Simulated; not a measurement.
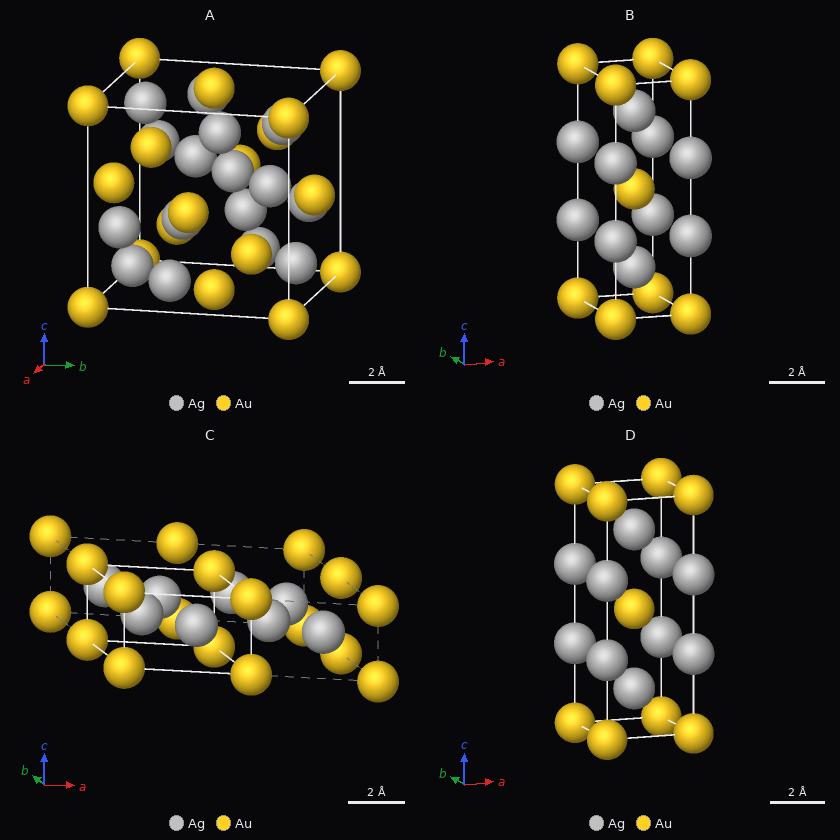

Four structures of Ag$_{2}$Au, each relaxed to rest (conventional cells in solid outline, small ones repeated, each panel with its own scale). Method: DFT PBE, scalar-relativistic, plane waves, PAW, without spin polarisation.

**What are the structures shown?**

A: cubic Laves phase (C15, MgCu₂ type), Fd-3m; B: 6 atoms a cell on a body-centred orthorhombic lattice, Immm; C: AlB₂ type, P6/mmm; D: 6 atoms a cell on a body-centred tetragonal lattice, I4/mmm.

**Which of these is lowest in energy, and how far above it do the others lie?**

B, then D (+34 meV/atom), C (+71 meV/atom) and A (+231 meV/atom), energies at zero smearing.

**Collect the results in a table.**

| panel | structure | E − E(lowest) (meV/atom) | volume (Å³/atom) | gap (eV) |
| --- | --- | --- | --- | --- |
| B | Immm | 0 | 17.8 | metal |
| D | I4/mmm | 34 | 18.0 | metal |
| C | P6/mmm | 71 | 18.1 | metal |
| A | Fd-3m | 231 | 18.8 | metal |

Some of these may be structure types tried for this composition rather than known phases, and the most stable form need not be among them. Gaps are taken on the k-mesh, the band path or extra points of each run.

Cost: 4 timed runs behind this (PBE cell relaxation; inputs of 3 to 6 atoms) took 79 s to 4.3 min of wall time each, on one thread of Arm Neoverse V1 or Arm Neoverse V2. Launch command: `dft run input.yaml --threads 1 --pin off --max-ram 2560MiB --backend cpu --events-out ev --progress --plain --runs-dir out`. The hosts were shared with other jobs. The program was a development build.
